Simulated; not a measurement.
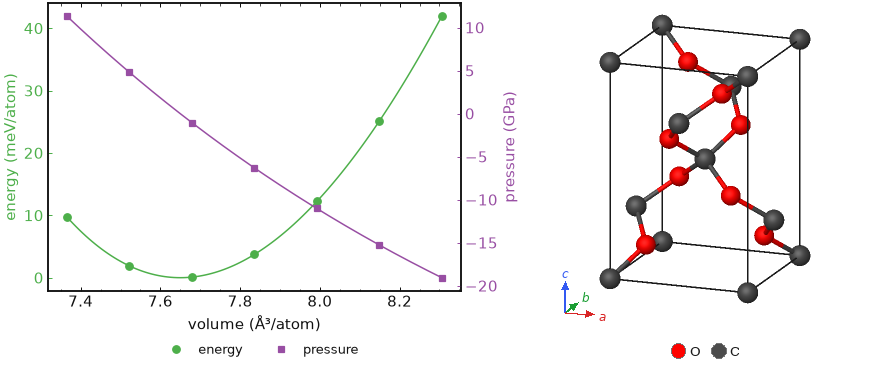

The picture above shows the energy and pressure against volume for CO₂, space group I-42d (No. 122). The conventional cell is drawn beside the plot.

Starting cell:
```xyz
6
Lattice="-1.9747 1.9747 3.0141 1.9747 -1.9747 3.0141 1.9747 1.9747 -3.0141" Properties=species:S:1:pos:R:3 pbc="T T T"
O     1.3223    0.9874    3.7676
O     0.6525    0.9874    0.7535
O     2.9621    0.6525   -0.7535
O    -0.9874    1.3223    2.2605
C     0.0000    0.0000    0.0000
C     0.0000    1.9747    1.5070
```

Method: all-electron LAPW DFT, no spin polarisation; energies at scaled volumes of the given cell, shape and fractions fixed, counted from the fit's minimum, third-order Birch-Murnaghan fit. Level: PBEsol.

- k mesh: 9×9×9
- occupations: Fermi–Dirac
- smearing width: 0.05 eV
- potentials: all electron LAPW, scalar relativistic
- program settings: basis error eV/atom 0.001

How stiff is the solid, and where is its volume at rest?

Answer. A third-order Birch–Murnaghan fit gives V0 = 7.65 Å³/atom, B0 = 276 GPa and B′ = 4.3.

How does the pressure vary with volume?

Answer. It falls from 11.33 GPa at volume 7.3655 Å³/atom to −19.06 GPa at 8.3058 Å³/atom, and changes sign near 7.65 Å³/atom.

Note: the atomic fractions, and in a volume scan the shape, are frozen while scaling, which makes layered, chain and framework solids too stiff.

The computed values:

```csv
volume (Å³/atom),energy (meV/atom),pressure (GPa)
7.3655,9.73,11.33
7.5222,1.89,4.81
7.6789,0.09,-1.04
7.8356,3.73,-6.30
7.9924,12.24,-11.02
8.1491,25.13,-15.26
8.3058,41.95,-19.06
```

Run time: the PBEsol equation of state behind this (6 atoms in its input) took 3.5 min on 4 threads of Arm Neoverse V2. The host was shared, and the program was a development build.
